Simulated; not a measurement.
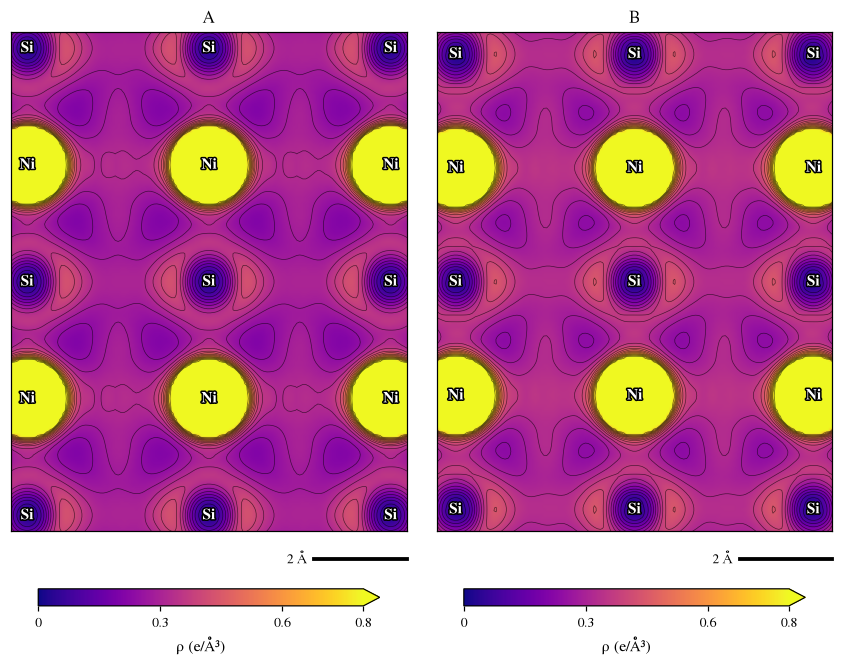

SiNi₂. The valence electron density of two cells that differ in size and shape, on the (100) plane of each (indices in the axes of the calculation cell), at one length scale and on one colour scale; one has 10.6 and the other 11.3 Å³ an atom.

All numbers below come from DFT r2SCAN, scalar-relativistic, plane waves, PAW.

In a PAW calculation such maps are meaningful between the atoms, not at the nuclei.

The larger cell:

```cif
data_structure
_symmetry_space_group_name_H-M 'P 1'
_symmetry_Int_Tables_number 1
_cell_length_a 3.9332
_cell_length_b 3.9332
_cell_length_c 5.0546
_cell_angle_alpha 90.000
_cell_angle_beta 90.000
_cell_angle_gamma 120.000
_cell_volume 67.72
loop_
_atom_site_label
_atom_site_type_symbol
_atom_site_fract_x
_atom_site_fract_y
_atom_site_fract_z
_atom_site_occupancy
Si1 Si 0.33333 0.66667 0.75000 1
Si2 Si 0.66667 0.33333 0.25000 1
Ni1 Ni 0.00000 0.00000 0.00000 1
Ni2 Ni 0.00000 0.00000 0.50000 1
Ni3 Ni 0.33333 0.66667 0.25000 1
Ni4 Ni 0.66667 0.33333 0.75000 1
```

The smaller cell: a = 3.870 Å, b = 3.870 Å, c = 4.927 Å, α = 90.00°, β = 90.00°, γ = 120.00°.

Question: Which is the denser cell? Describe the effect of the change.

Answer: Panel B is the smaller cell, by 6 % in volume. From the larger cell to the smaller, one Si–Ni contact goes from 2.53 to 2.46 Å, and the density at its midpoint from 0.32 to 0.35 e/Å³; the pressure goes from −11 to 0.0 GPa.

Wall times with 6 atoms in the input: r2SCAN fixed-volume relaxation, 73 s; r2SCAN single point, 86 s. They ran on 2 threads of Arm Neoverse V2. Launch command: `dft run input.yaml --threads 2 --pin off --max-ram 5120MiB --backend cpu --events-out ev --progress --plain --runs-dir out`. The times give a sense of scale, and aren't a controlled comparison. The hosts were shared, so the times are rough. The program was a development build.
